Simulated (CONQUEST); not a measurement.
**Run report: TaN, molecular dynamics (part 1 of 3)**

The run: molecular dynamics of TaN (4 atoms in the cell). Method and program: Kohn-Sham DFT of a periodic cell, LDA-VWN with D2, PseudoDojo NC LDA, no spin polarisation (CONQUEST 1.3).

The structure derives from an entry of the Crystallography Open Database.

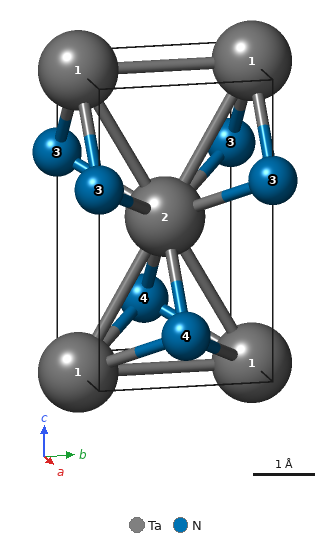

Figure 1. The structure as given in the input (ball-and-stick view of the cell of the calculation, seen slightly off an axis; atoms are numbered from 1 in the order of the input). Near neighbours in the crystal (not all of them lie inside the picture): Ta has 6 N at 2.23 Å and 8 Ta at 2.88 to 2.94 Å; N has 6 Ta at 2.23 Å.

**Input file**
```
IO.Title TaN
IO.Coordinates coords.dat
IO.FractionalAtomicCoords F
IO.Iprint 2
IO.Iprint_init 1
General.NumberOfSpecies 2
General.PseudopotentialType hamann
General.DistanceUnits A
General.FunctionalType -1007
General.DifferentFunctional T
General.DFT_D2 T
AtomMove.TypeOfRun md
Grid.GridCutoff 100
DM.SolutionMethod diagon
Diag.MPMesh T
Diag.GammaCentred T
Diag.MPMeshX 4
Diag.MPMeshY 4
Diag.MPMeshZ 3
Diag.kT 0.00183747
minE.SCTolerance 1e-5
SC.MaxIters 100
IO.AtomChargeOutput T
AtomMove.NumSteps 15
AtomMove.WriteExtXYZ T
AtomMove.OutputFreq 1
AtomMove.WriteXSF F
AtomMove.IonTemperature 100
AtomMove.Timestep 1
MD.Ensemble nvt
General.RNGSeed 967
MD.Thermostat svr
MD.tauT 20
%block ChemicalSpeciesLabel
1 180.950 Ta
2 14.010 N
%endblock
```

Launched with:
```bash
Conquest
```

**The program's output**
```
Simulation cell dimensions:     2.8830 A  x     2.9380 A  x     5.0888 A

      Atomic coordinates (A )
         Atom         X         Y         Z  Species
            1    2.7240    0.0000    0.0000        1
            2    2.7240    2.7760    4.8082        1
            3    0.0000    0.0000    6.4109        2
            4    0.0000    2.7760    1.6027        2

         Monkhorst-Pack mesh:   4 x   4 x   3 gamma-centred
        This calculation includes non-local pseudopotentials,
         with a maximum core radius of      7.69991177

    Job title: TaN
    Job to be run: NVT MD run for    15 steps
      Initial ion temperature:   100.000K

    Ground state search:
      Support functions represented with PAO basis
      1:1 PAO to SF mapping
      Non-spin-polarised electrons
      Solving for the K matrix using diagonalisation
      Using Fermi-Dirac smearing

    Integration grid size:     32 x   32 x   48

    Integration grid spacing:  0.090 A  x 0.092 A  x 0.106 A

    Number of species:  2
    --------------------------------------------------------
    |   #  mass (au)  Charge (e)  SF Rad (A )  NSF  Label  |
    --------------------------------------------------------
    |   1    180.950      13.000        4.241   19  Ta     |
    |   2     14.010       5.000        3.074   13  N      |
    --------------------------------------------------------
          SCF tolerance:                 0.00001000
          SCF iterations:               100

    LibXC version:  6. 2. 2
    Using the LDA functional Slater exchange
    Using the LDA functional Vosko, Wilk & Nusair (VWN5)

           radial cut-off to be used is taken to be max PAO cut-off radius for this species:    7.699912

           greatest ang. mom. for making density from PAOs:  2

           radial cut-off to be used is taken to be max PAO cut-off radius for this species:    5.483972

           greatest ang. mom. for making density from PAOs:  2
    Minimum blocs/proc is      768. Maximum blocs/proc is      768
    set_atom_dens: In set_atomic_density, electrons :      36.000000000000
 matrix_size & matrix_size_padH =           64          64

    Screened ion int: energy:    -104.505768480470 Ha

    md_run: starting MD run with     15 steps
    init_md: MD ensemble is nvt
    init_vel: initial kinetic energy is     100.000 K
    init_thermo: starting
    init_thermo: Thermostat type: svr
    init_thermo: Extended system: F
    init_thermo:Target temperature        T_ext =     100.00
    init_thermo:Coupling time period      tau_T =      20.00
    init_baro:Barostat type:   none
    init_baro:Extended system: F
      PulayMixSC: Starting Pulay mixing, A_up =  0.500 A_dn =  0.500
      PulayMixSC: Spin non-polarised calculation.
          Harris-Foulkes Energy            :      -151.327330334914336 Ha
          Free Energy (E-TS)               :      -151.327436872095433 Ha
      PulayMixSC: Pulay iteration     1 residual:              0.68428E-02
          Harris-Foulkes Energy            :      -151.283845676888575 Ha
          Free Energy (E-TS)               :      -151.283956194789198 Ha
      PulayMixSC: Pulay iteration     2 residual:              0.57147E-02
          Harris-Foulkes Energy            :      -151.234267494513460 Ha
          Free Energy (E-TS)               :      -151.234412104768978 Ha
      PulayMixSC: Pulay iteration     3 residual:              0.86247E-03
          Harris-Foulkes Energy            :      -151.233968174947506 Ha
          Free Energy (E-TS)               :      -151.234140878085498 Ha
      PulayMixSC: Pulay iteration     4 residual:              0.31203E-03
          Harris-Foulkes Energy            :      -151.233757326367993 Ha
          Free Energy (E-TS)               :      -151.233911401758547 Ha
      PulayMixSC: Pulay iteration     5 residual:              0.43465E-04
          Harris-Foulkes Energy            :      -151.233753346956007 Ha
          Free Energy (E-TS)               :      -151.233908846984946 Ha
      PulayMixSC: Pulay iteration     6 residual:              0.38164E-05
      PulayMixSC: Reached SCF tolerance of  0.38164E-05 after      6 iterations
      | Number of electrons      =        36.000013
      | GS Energy as E-(1/2)TS   =      -151.233831096970476 Ha
      | Free Energy as E-TS      =      -151.233908846984946 Ha
      |* Harris-Foulkes energy   =      -151.233753346956007 Ha
      |* DFT total energy        =      -151.233753282836034 Ha

      force: Maximum force :        0.00142509(Ha/A ) on atom         4 in z direction
      force: Force Residual:        0.00130235 Ha/A
      force: Total stress:         10.17346721     9.99482427    10.14247236 GPa
      force: Average pressure:    -10.10358794 GPa

      get_E_and_F: Change in energy during last step of electronic optimisation:  0.39794E-05

    MD step:      0 KE:         0.00190006 Ha IntEnergy:        -151.23375335 Ha TotalEnergy:        -151.23185329 Ha
    Ionic temperature       :    100.00000000 K
    write_md_data: starting

    md_run: iteration     1
    integrate_pt: first call
    update_pos_and_box: starting

    Screened ion int: energy:    -104.505739108603 Ha

      PulayMixSC: Starting Pulay mixing, A_up =  0.500 A_dn =  0.500
      PulayMixSC: Spin non-polarised calculation.
          Harris-Foulkes Energy            :      -151.233737064433683 Ha
          Free Energy (E-TS)               :      -151.233893499580859 Ha
      PulayMixSC: Pulay iteration     1 residual:              0.17221E-04
          Harris-Foulkes Energy            :      -151.233736069579521 Ha
          Free Energy (E-TS)               :      -151.233893202786788 Ha
      PulayMixSC: Pulay iteration     2 residual:              0.14723E-04
          Harris-Foulkes Energy            :      -151.233736399730788 Ha
          Free Energy (E-TS)               :      -151.233893191575788 Ha
      PulayMixSC: Pulay iteration     3 residual:              0.74481E-05
      PulayMixSC: Reached SCF tolerance of  0.74481E-05 after      3 iterations
      | Number of electrons      =        36.000008
      | GS Energy as E-(1/2)TS   =      -151.233814795653302 Ha
      | Free Energy as E-TS      =      -151.233893191575788 Ha
      |* Harris-Foulkes energy   =      -151.233736399730788 Ha
      |* DFT total energy        =      -151.233735439594511 Ha

      force: Maximum force :        0.00345383(Ha/A ) on atom         4 in z direction
      force: Force Residual:        0.00297988 Ha/A
      force: Total stress:         10.24805575    10.12493168    10.37672257 GPa
      force: Average pressure:    -10.24990333 GPa

      get_E_and_F: Change in energy during last step of electronic optimisation: -0.33015E-06
    integrate_pt: second call

    MD step:      1 KE:         0.00188326 Ha IntEnergy:        -151.23373640 Ha TotalEnergy:        -151.23185314 Ha
    Ionic temperature       :     99.11582396 K
    Maximum force:               0.00345383 Ha/A
    Force Residual:              0.00297988 Ha/A
    Energy change:               0.00001695 Ha
    Conserved quantity H'   :   -151.23185314 Ha
    Components of conserved quantity
    Kinetic energy          :      0.00188326 Ha
    Potential energy        :   -151.23373640 Ha
    SVR energy              :      0.00029981 Ha

      Simulation cell dimensions:     2.8830 A  x     2.9380 A  x     5.0888 A

      Atomic coordinates (A )
         Atom         X         Y         Z  Species
            1    2.7220    5.5505    0.0008        1
            2    2.7260    2.7774    4.8082        1
            3    5.4448    0.0025    6.4067        2
            4    0.0041    2.7739    1.5971        2
    get_T_and_KE: KE:     0.001583 Ha
    get_T_and_KE: T:     83.336897 K
    get_P_and_stress:  P:   -10.143129 GPa
    get_P_and_stress: PV:     0.000000 Ha
    write_md_data: starting

    md_run: iteration     2
    integrate_pt: first call
    update_pos_and_box: starting

    Screened ion int: energy:    -104.505662058342 Ha

      PulayMixSC: Starting Pulay mixing, A_up =  0.500 A_dn =  0.500
      PulayMixSC: Spin non-polarised calculation.
          Harris-Foulkes Energy            :      -151.233707601722131 Ha
          Free Energy (E-TS)               :      -151.233865780116076 Ha
      PulayMixSC: Pulay iteration     1 residual:              0.29390E-04
          Harris-Foulkes Energy            :      -151.233715451201647 Ha
          Free Energy (E-TS)               :      -151.233872998770465 Ha
      PulayMixSC: Pulay iteration     2 residual:              0.50745E-04
          Harris-Foulkes Energy            :      -151.233705036683631 Ha
          Free Energy (E-TS)               :      -151.233863162741983 Ha
      PulayMixSC: Pulay iteration     3 residual:              0.47628E-05
      PulayMixSC: Reached SCF tolerance of  0.47628E-05 after      3 iterations
      | Number of electrons      =        36.000007
      | GS Energy as E-(1/2)TS   =      -151.233784099712807 Ha
      | Free Energy as E-TS      =      -151.233863162741983 Ha
      |* Harris-Foulkes energy   =      -151.233705036683631 Ha
      |* DFT total energy        =      -151.233704826624148 Ha

      force: Maximum force :        0.00475638(Ha/A ) on atom         4 in z direction
      force: Force Residual:        0.00456282 Ha/A
      force: Total stress:         10.27569761    10.16741637    10.36718085 GPa
      force: Average pressure:    -10.27009828 GPa

      get_E_and_F: Change in energy during last step of electronic optimisation:  0.10415E-04
    integrate_pt: second call

    MD step:      2 KE:         0.00155352 Ha IntEnergy:        -151.23370504 Ha TotalEnergy:        -151.23215151 Ha
    Ionic temperature       :     81.76177020 K
    Maximum force:               0.00475638 Ha/A
    Force Residual:              0.00456282 Ha/A
    Energy change:               0.00003136 Ha
    Conserved quantity H'   :   -151.23185171 Ha
    Components of conserved quantity
    Kinetic energy          :      0.00155352 Ha
    Potential energy        :   -151.23370504 Ha
    SVR energy              :      0.00040319 Ha

      Simulation cell dimensions:     2.8830 A  x     2.9380 A  x     5.0888 A

      Atomic coordinates (A )
         Atom         X         Y         Z  Species
            1    2.7202    5.5492    0.0015        1
            2    2.7278    2.7788    4.8081        1
            3    5.4419    0.0048    6.4029        2
            4    0.0077    2.7719    1.5920        2
    get_T_and_KE: KE:     0.001450 Ha
    get_T_and_KE: T:     76.320902 K
    get_P_and_stress:  P:   -10.172313 GPa
    get_P_and_stress: PV:     0.000000 Ha
    write_md_data: starting

    md_run: iteration     3
    integrate_pt: first call
    update_pos_and_box: starting

    Screened ion int: energy:    -104.505545757692 Ha

      PulayMixSC: Starting Pulay mixing, A_up =  0.500 A_dn =  0.500
      PulayMixSC: Spin non-polarised calculation.
          Harris-Foulkes Energy            :      -151.233664373767994 Ha
          Free Energy (E-TS)               :      -151.233823516828636 Ha
      PulayMixSC: Pulay iteration     1 residual:              0.20723E-04
          Harris-Foulkes Energy            :      -151.233667515841944 Ha
          Free Energy (E-TS)               :      -151.233826807374527 Ha
      PulayMixSC: Pulay iteration     2 residual:              0.35174E-04
          Harris-Foulkes Energy            :      -151.233662227029328 Ha
          Free Energy (E-TS)               :      -151.233821458429134 Ha
      PulayMixSC: Pulay iteration     3 residual:              0.40477E-05
      PulayMixSC: Reached SCF tolerance of  0.40477E-05 after      3 iterations
      | Number of electrons      =        36.000008
      | GS Energy as E-(1/2)TS   =      -151.233741842729216 Ha
      | Free Energy as E-TS      =      -151.233821458429134 Ha
      |* Harris-Foulkes energy   =      -151.233662227029328 Ha
      |* DFT total energy        =      -151.233662131849485 Ha

      force: Maximum force :        0.00606160(Ha/A ) on atom         4 in z direction
      force: Force Residual:        0.00622838 Ha/A
      force: Total stress:         10.29319644    10.14645619    10.33901976 GPa
      force: Average pressure:    -10.25955746 GPa

      get_E_and_F: Change in energy during last step of electronic optimisation:  0.52888E-05
    integrate_pt: second call

    MD step:      3 KE:         0.00140913 Ha IntEnergy:        -151.23366223 Ha TotalEnergy:        -151.23225310 Ha
    Ionic temperature       :     74.16227211 K
    Maximum force:               0.00606160 Ha/A
    Force Residual:              0.00622838 Ha/A
    Energy change:               0.00004281 Ha
    Conserved quantity H'   :   -151.23184991 Ha
    Components of conserved quantity
    Kinetic energy          :      0.00140913 Ha
    Potential energy        :   -151.23366223 Ha
    SVR energy              :      0.00007116 Ha

      Simulation cell dimensions:     2.8830 A  x     2.9380 A  x     5.0888 A

      Atomic coordinates (A )
         Atom         X         Y         Z  Species
            1    2.7184    5.5479    0.0022        1
            2    2.7295    2.7800    4.8081        1
            3    5.4392    0.0070    6.3993        2
            4    0.0112    2.7701    1.5873        2
    get_T_and_KE: KE:     0.001741 Ha
    get_T_and_KE: T:     91.637088 K
    get_P_and_stress:  P:   -10.142149 GPa
    get_P_and_stress: PV:     0.000000 Ha
    write_md_data: starting

    md_run: iteration     4
    integrate_pt: first call
    update_pos_and_box: starting

    Screened ion int: energy:    -104.505373803666 Ha

      PulayMixSC: Starting Pulay mixing, A_up =  0.500 A_dn =  0.500
      PulayMixSC: Spin non-polarised calculation.
          Harris-Foulkes Energy            :      -151.233603404555311 Ha
          Free Energy (E-TS)               :      -151.233763770916113 Ha
      PulayMixSC: Pulay iteration     1 residual:              0.15896E-04
          Harris-Foulkes Energy            :      -151.233603465079568 Ha
          Free Energy (E-TS)               :      -151.233763624730329 Ha
      PulayMixSC: Pulay iteration     2 residual:              0.15532E-04
          Harris-Foulkes Energy            :      -151.233602480160755 Ha
          Free Energy (E-TS)               :      -151.233762768528749 Ha
      PulayMixSC: Pulay iteration     3 residual:              0.54647E-05
      PulayMixSC: Reached SCF tolerance of  0.54647E-05 after      3 iterations
      | Number of electrons      =        36.000007
      | GS Energy as E-(1/2)TS   =      -151.233682624344766 Ha
      | Free Energy as E-TS      =      -151.233762768528749 Ha
      |* Harris-Foulkes energy   =      -151.233602480160755 Ha
      |* DFT total energy        =      -151.233602116304269 Ha

      force: Maximum force :        0.00759722(Ha/A ) on atom         1 in z direction
      force: Force Residual:        0.00807478 Ha/A
      force: Total stress:         10.26360975    10.12014020    10.32586902 GPa
      force: Average pressure:    -10.23653966 GPa

      get_E_and_F: Change in energy during last step of electronic optimisation:  0.98492E-06
    integrate_pt: second call

    MD step:      4 KE:         0.00168257 Ha IntEnergy:        -151.23360248 Ha TotalEnergy:        -151.23191992 Ha
    Ionic temperature       :     88.55330481 K
    Maximum force:               0.00759722 Ha/A
    Force Residual:              0.00807478 Ha/A
    Energy change:               0.00005975 Ha
    Conserved quantity H'   :   -151.23184876 Ha
    Components of conserved quantity
    Kinetic energy          :      0.00168257 Ha
    Potential energy        :   -151.23360248 Ha
    SVR energy              :      0.00045151 Ha

      Simulation cell dimensions:     2.8830 A  x     2.9380 A  x     5.0888 A

      Atomic coordinates (A )
         Atom         X         Y         Z  Species
            1    2.7164    5.5465    0.0030        1
            2    2.7315    2.7815    4.8080        1
            3    5.4363    0.0093    6.3955        2
            4    0.0148    2.7680    1.5823        2
    get_T_and_KE: KE:     0.001302 Ha
    get_T_and_KE: T:     68.535138 K
    get_P_and_stress:  P:   -10.148730 GPa
    get_P_and_stress: PV:     0.000000 Ha
    write_md_data: starting

    md_run: iteration     5
    integrate_pt: first call
    update_pos_and_box: starting

    Screened ion int: energy:    -104.505192062297 Ha

      PulayMixSC: Starting Pulay mixing, A_up =  0.500 A_dn =  0.500
      PulayMixSC: Spin non-polarised calculation.
          Harris-Foulkes Energy            :      -151.233543402940313 Ha
          Free Energy (E-TS)               :      -151.233704004123325 Ha
      PulayMixSC: Pulay iteration     1 residual:              0.23577E-04
          Harris-Foulkes Energy            :      -151.233548192283251 Ha
          Free Energy (E-TS)               :      -151.233709281583600 Ha
      PulayMixSC: Pulay iteration     2 residual:              0.42298E-04
          Harris-Foulkes Energy            :      -151.233541015605368 Ha
          Free Energy (E-TS)               :      -151.233701864509811 Ha
      PulayMixSC: Pulay iteration     3 residual:              0.34555E-05
      PulayMixSC: Reached SCF tolerance of  0.34555E-05 after      3 iterations
      | Number of electrons      =        36.000006
      | GS Energy as E-(1/2)TS   =      -151.233621440057590 Ha
      | Free Energy as E-TS      =      -151.233701864509811 Ha
      |* Harris-Foulkes energy   =      -151.233541015605368 Ha
      |* DFT total energy        =      -151.233540969352561 Ha

      force: Maximum force :        0.00866137(Ha/A ) on atom         1 in z direction
      force: Force Residual:        0.00952048 Ha/A
      force: Total stress:         10.23138437    10.06167959    10.32626351 GPa
      force: Average pressure:    -10.20644249 GPa

      get_E_and_F: Change in energy during last step of electronic optimisation:  0.71767E-05
    integrate_pt: second call

    MD step:      5 KE:         0.00124158 Ha IntEnergy:        -151.23354102 Ha TotalEnergy:        -151.23229943 Ha
    Ionic temperature       :     65.34452852 K
    Maximum force:               0.00866137 Ha/A
    Force Residual:              0.00952048 Ha/A
    Energy change:               0.00006146 Ha
    Conserved quantity H'   :   -151.23184792 Ha
    Components of conserved quantity
    Kinetic energy          :      0.00124158 Ha
    Potential energy        :   -151.23354102 Ha
    SVR energy              :      0.00051966 Ha

      Simulation cell dimensions:     2.8830 A  x     2.9380 A  x     5.0888 A

      Atomic coordinates (A )
         Atom         X         Y         Z  Species
            1    2.7147    5.5452    0.0036        1
            2    2.7331    2.7827    4.8079        1
            3    5.4339    0.0114    6.3924        2
            4    0.0179    2.7663    1.5781        2
    get_T_and_KE: KE:     0.001173 Ha
    get_T_and_KE: T:     61.758104 K
    get_P_and_stress:  P:   -10.127316 GPa
    get_P_and_stress: PV:     0.000000 Ha
    write_md_data: starting

    md_run: iteration     6
    integrate_pt: first call
    update_pos_and_box: starting

    Screened ion int: energy:    -104.504996843490 Ha
```
